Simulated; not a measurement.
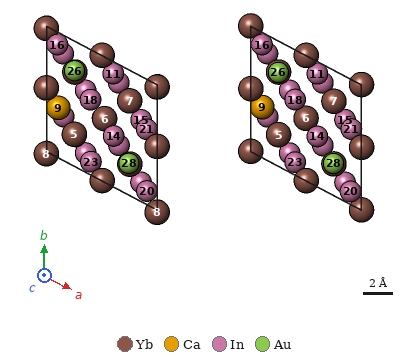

Two geometries of a defect cell of composition CaYb$_{8}$In$_{15}$Au$_{8}$, drawn at one scale. One is the start of a relaxation, the other its converged end. The picture is a spheres-only view of the cell of the calculation (origin shifted), seen along the c axis.

These are results of DFT PBE, scalar-relativistic, plane waves, PAW, not measurements. Set-up: plane-wave cutoff 420 eV; k-point mesh 3 × 3 × 2; occupations gaussian; smearing width 0.05 eV; mesh shifted by (0, 0, 0.5); no spin polarisation; atoms relaxed in a fixed cell; force threshold 0.03 eV/Å; at most 40 steps.

> Which geometry has the lower energy?

The left one is the relaxed one. Atoms near the defect were shaken at random by about 0.03 Å in each direction, so part of the fall in energy undoes that. The energy falls by 0.259 eV per cell of the calculation in 3 accepted moves (4 points after the start). The largest force component goes from 0.52 to 0.016 eV/Å. 1 step only repeated the SCF at the same geometry. The largest moves, 0.19 Å, are those of Yb and Ca atoms. Largest moves by element: Yb 0.19 Å, Ca 0.19 Å, Au 0.16 Å, In 0.11 Å. The lattice vectors keep their values. Near-neighbour distances that change, for instance: Ca–In 3.522 → 3.309 Å, Ca–Yb 3.274 → 3.488 Å, Au–Yb 3.225 → 3.434 Å, Ca–In 3.497 → 3.307 Å. The run took 9.2 min on 8 threads of Arm Neoverse V1, on a shared host, peak memory 8.6 GiB.

Limits of the set-up: 4f states are treated without a Hubbard U.
